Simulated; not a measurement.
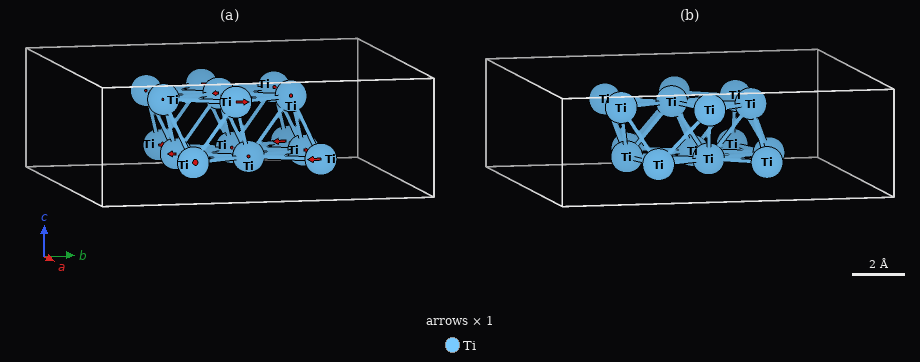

The structure of a wire of composition Ti before (left) and after (right) a relaxation, at one scale. The red arrows give the displacements (the part carried along by the change of the cell is left out), at their true length.

Style: ball-and-stick. Shown: the cell of the calculation, with the vacuum cut short, slightly off an axis.

Case: wire along [0 0 1], 15 atoms a period.

All numbers below come from DFT PBE, scalar-relativistic, plane waves, PAW. Set-up: plane-wave cutoff 420 eV; k-point mesh 1 × 1 × 12; occupations gaussian; smearing width 0.05 eV; no spin polarisation; cell relaxed at fixed a, b, alpha, beta, gamma; force threshold 0.02 eV/Å; at most 45 steps.

Q: Summarise the run.

A: The largest moves relative to the structure's centre, 0.57 Å, are those of Ti atoms. Along the periodic axis the drawn cell goes c 4.650 → 4.224 Å (−9.2 %). Near-neighbour distances that change, for instance: Ti–Ti 4.113 → 3.118 Å, Ti–Ti 2.939 → 3.543 Å, Ti–Ti 2.939 → 2.542 Å, Ti–Ti 2.939 → 3.242 Å. Bond angles that change, for instance: Ti–Ti–Ti 145.7° → 125.6°, Ti–Ti–Ti 90.0° → 73.4°, Ti–Ti–Ti 61.4° → 77.6°. Over 9 accepted moves (10 points after the start) the energy falls by 2.757 eV per cell of the calculation. Largest force component: 1.3 eV/Å at the start, 0.012 eV/Å at the end. At 1 point the geometry stayed and the basis and grid were re-selected for the new cell (energy shift of 4.2 meV per cell of the calculation at most each time).

Run time: the PBE cell relaxation behind this (15 atoms in its input) took 13 min of wall time on 4 threads of AMD EPYC 7571, with a peak memory of 2.6 GiB. Command: `dft run input.yaml --threads 4 --pin off --max-ram 11264MiB --backend cpu --events-out ev --progress --plain --runs-dir out`. The host was shared, and the program was a development build.
